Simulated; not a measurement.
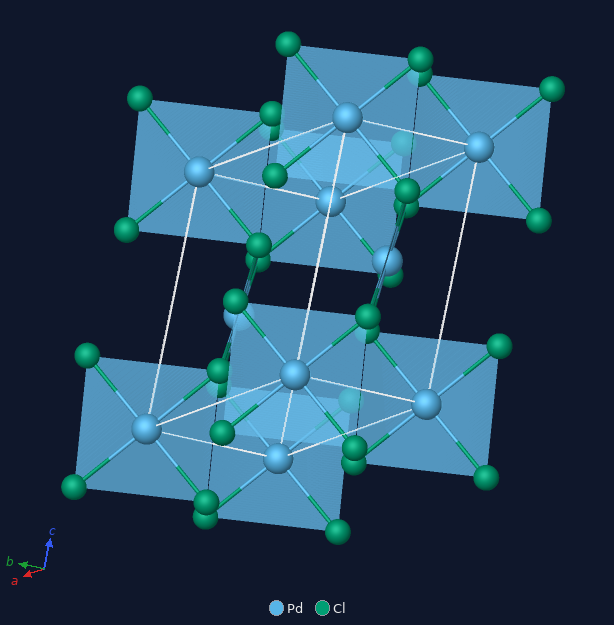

Structure drawing (polyhedral), viewed from a general direction. The edges of the conventional unit cell are marked. Some neighbours outside the box are added.

PdCl$_{2}$, space group P2_1/c (No. 14), a = 5.80 Å, b = 4.04 Å, c = 6.34 Å, α = 90.00°, β = 108.93°, γ = 90.00°.

Computational set-up: DFT, PBE, plane waves, PAW, E_cut = 420 eV, k-points about 0.26 Å⁻¹ apart, Fermi-Dirac smearing of 0.02 eV, no spin polarisation.

Question: What is the band gap, if any?

Answer: A semiconductor at this level, with a gap of 0.61 eV, indirect; the smallest direct gap is 0.92 eV.

Question: What is the pressure at this volume?

Answer: The computed pressure is 1.9 GPa (compressed: it would expand).

Starting structure: a structure listed in the Materials Project. The cell was then strained or its atoms displaced on purpose. The program was used for an electronic-structure calculation on it.

Time and hardware: a run of the PBE single point behind this (6 atoms in its input) needed 8.3 s of wall time on 4 threads of Arm Neoverse V1, with a peak memory of 0.55 GiB. The host was shared, so the time is rough. The program was a development build.
